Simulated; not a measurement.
A series of calculations on Hf₂N₂O

**1. Relaxation**

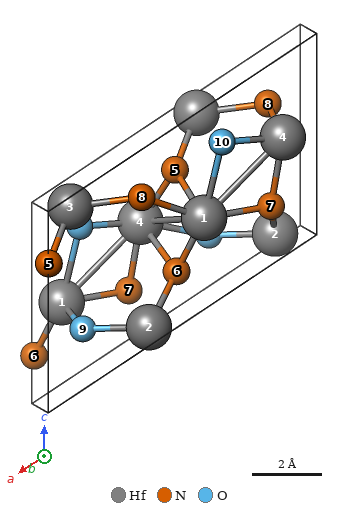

This is the input geometry for a relaxation of crystalline Hf₂N₂O (set up in Cc). A ball-and-stick model of the conventional cell (2 times the calculation's cell), seen from a free direction. Lengths and directions refer to the drawn axes.

The calculation used DFT PBEsol, scalar-relativistic, plane waves, PAW.

Input
```yaml
crystal:
  lattice:
    - [4.687711431, -2.7630712785, 0.0]
    - [4.687711431, 2.7630712785, 0.0]
    - [-3.2196109408, 0.0, 4.8957169801]
  atoms:
    - { symbol: Hf, position: [0.671614, 0.134412, 0.428661] }
    - { symbol: Hf, position: [0.84892, 0.371468, 0.069757] }
    - { symbol: Hf, position: [0.134412, 0.671614, 0.928661] }
    - { symbol: Hf, position: [0.371468, 0.84892, 0.569757] }
    - { symbol: "N", position: [0.041351, 0.947941, 0.73525] }
    - { symbol: "N", position: [0.947941, 0.041351, 0.23525] }
    - { symbol: "N", position: [0.545947, 0.745347, 0.253209] }
    - { symbol: "N", position: [0.745347, 0.545947, 0.753209] }
    - { symbol: O, position: [0.251247, 0.441751, 0.263122] }
    - { symbol: O, position: [0.441751, 0.251247, 0.763122] }
basis:
  ecutwfc: 420
kpoints:
  mp_grid: { grid: [6, 6, 6] }
hamiltonian:
  xc: pbesol
scf:
  occupations: { method: gaussian, width: 0.02 }
output:
  forces: true
  stress: true
  eigenvalues: true
relax:
  adjacent_minimum: "off"
  f_tol: 0.005
  max_steps: 80
  cell: { stress_tol: 0.05 }
```

Command:
```bash
dft run input.yaml --threads 2 --pin off --max-ram 5120MiB --backend cpu --events-out ev --progress --plain --runs-dir out
```

**Predict the outcome.**

The largest moves relative to the cell, 0.009 Å, are those of Hf1 and Hf3. Hf3 goes roughly along [−1 −1 −3]. Largest moves by element: Hf 0.009 Å, N 0.005 Å, O 0.004 Å. Cell: a 9.375 → 9.314 Å (−0.7 %), b 5.526 → 5.495 Å (−0.6 %), c 5.860 → 5.806 Å (−0.9 %). Volume −2.1 %. Some distances before and after: Hf1–Hf2 3.516 → 3.492 Å, Hf2–N5 2.362 → 2.341 Å, Hf1–O9 2.168 → 2.148 Å, Hf1–Hf4 3.274 → 3.254 Å. The space group stays Cc (No. 9). Over 6 accepted moves (8 points after the start) the energy falls by 4.0 meV per atom. The largest force component goes from 0.061 to 0.00075 eV/Å. The pressure goes from −4.66 to 0.00 GPa. The SCF was repeated twice at an unchanged geometry on a basis and grid sized afresh for the cell, which shifted the energy by 0.9 meV per atom at most. The run took 2.7 min on 2 threads of Intel(R) Xeon(R) 6975P-C (Granite Rapids), with other jobs on the host, peak memory 0.85 GiB.

The end point in the same view:

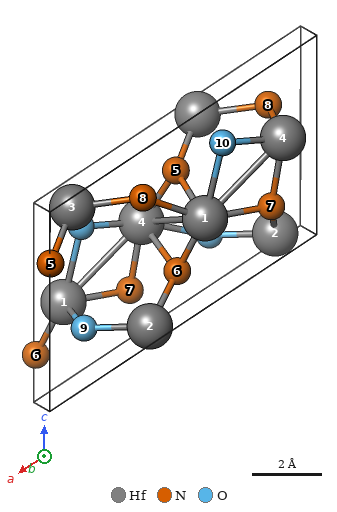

**2. Scan**

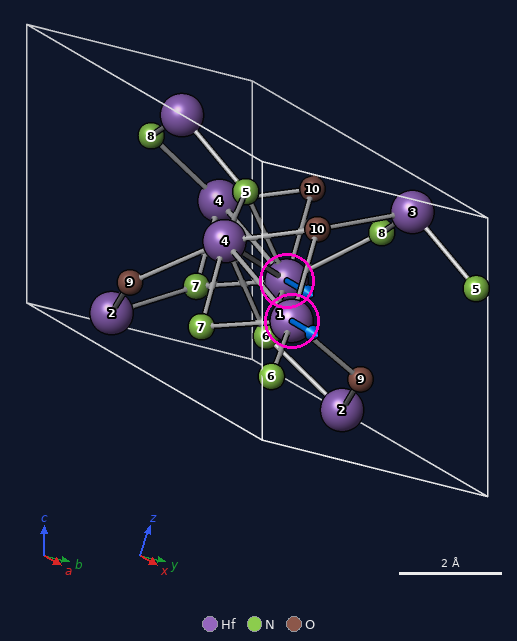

Solid Hf2N2O (Cc): Hf1 (one in each cell of 10 atoms) is moved along Cartesian [1 0 0], all else fixed. The picture shows the reference cell. The blue arrows give the direction of positive displacement. The ringed atoms are those of the scanned coordinate. A ball-and-stick model of the conventional cell (2 times the calculation's cell), seen from a free direction. Lengths and directions refer to the drawn axes.

Method: DFT PBEsol, scalar-relativistic, plane waves, PAW. Settings: plane-wave cutoff 420 eV; k-point mesh 6 × 6 × 6; occupations gaussian; smearing width 0.05 eV; no spin polarisation. Energies (free energies at the smearing named) are counted from the relaxed crystal.

Input
```yaml
crystal:
  lattice:
    - [4.6569520845, -2.7476093032, 0.0029218873]
    - [4.6569520845, 2.7476093032, 0.0029218873]
    - [-3.1954332875, 0.0, 4.8473191548]
  atoms:
    - { symbol: Hf, position: [0.6703532135, 0.134315404, 0.4270180124] }
    - { symbol: Hf, position: [0.8496878655, 0.3711352597, 0.0708011703] }
    - { symbol: Hf, position: [0.134315404, 0.6703532135, 0.9270180124] }
    - { symbol: Hf, position: [0.3711352597, 0.8496878655, 0.5708011703] }
    - { symbol: "N", position: [0.0405790515, 0.9490348124, 0.7353740342] }
    - { symbol: "N", position: [0.9490348124, 0.0405790515, 0.2353740342] }
    - { symbol: "N", position: [0.545307987, 0.7457417417, 0.2530536907] }
    - { symbol: "N", position: [0.7457417417, 0.545307987, 0.7530536907] }
    - { symbol: O, position: [0.2516659621, 0.4421767025, 0.2637520924] }
    - { symbol: O, position: [0.4421767025, 0.2516659621, 0.7637520924] }
basis:
  ecutwfc: 420
kpoints:
  mp_grid: { grid: [6, 6, 6] }
hamiltonian:
  xc: pbesol
scf:
  occupations: { method: gaussian, width: 0.05 }
output:
  forces: true
  stress: true
  eigenvalues: true
  write_density: true
  write_potential: true
  elf: true
  volumetric_format: npy
```

Command:
```bash
dft run input.yaml --threads 2 --pin off --max-ram 5120MiB --backend cpu --events-out ev --progress --plain --runs-dir out
```

Predict the energy profile (the displacement: −0.20, −0.16, −0.12, −0.04, 0.00, 0.08, 0.16, 0.20 Å).

```csv
displacement (Å),E − E(ref) (meV/cell)
−0.20,377
−0.16,240
−0.12,134
−0.04,15
0.00,0
0.08,61
0.16,250
0.20,396
```

Of the computed points the lowest is at the displacement 0.00 Å, 0 meV/cell. The end points stand at 377 meV/cell (−0.20 Å) and 396 meV/cell (0.20 Å). A fit over the points gives a curvature at zero of about 19 eV/Å². The well is nearly symmetric. At the highest point the shortest interatomic distance is 1.88 Å, against 2.02 Å in the reference. The distortion takes the space group from Cc to P1.

The computed profile:

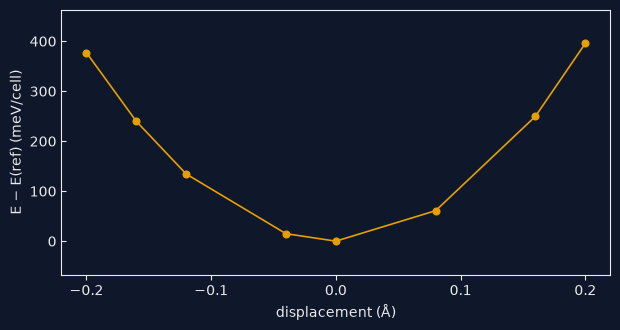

**3. Scan**

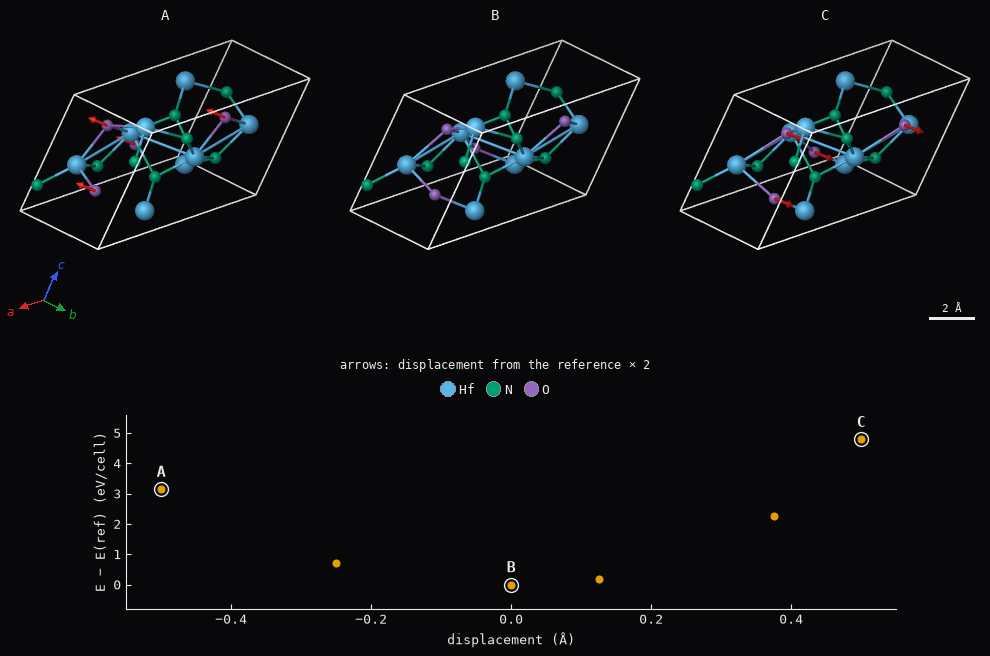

Crystalline Hf2N2O (Cc): the whole O sublattice is shifted rigidly, towards the nearest copy of atom 2 (Hf) at 2.054 Å, all else fixed. The lettered frames are marked on the plot. Style: ball-and-stick. Shown: the conventional cell (2 times the calculation's cell), from a free direction. Red arrows: displacements from the reference. Lengths and directions refer to the drawn axes.

Computed with DFT PBEsol, scalar-relativistic, plane waves, PAW. Set-up: plane-wave cutoff 420 eV; k-point mesh 6 × 6 × 6; occupations gaussian; smearing width 0.05 eV; no spin polarisation. Energies (free energies at the smearing named) are counted from the relaxed crystal.

Question: What does the scan show?

Answer: The lowest computed point lies at the displacement 0.00 Å (0.00 eV/cell). The end points stand at 3.15 eV/cell (−0.50 Å) and 4.79 eV/cell (0.50 Å). The well is lopsided: at ±0.500 Å the energy is 1.5 times higher on the positive side. At the highest point the shortest interatomic distance is 1.55 Å, against 2.02 Å in the reference. The distortion takes the space group from Cc to P1.
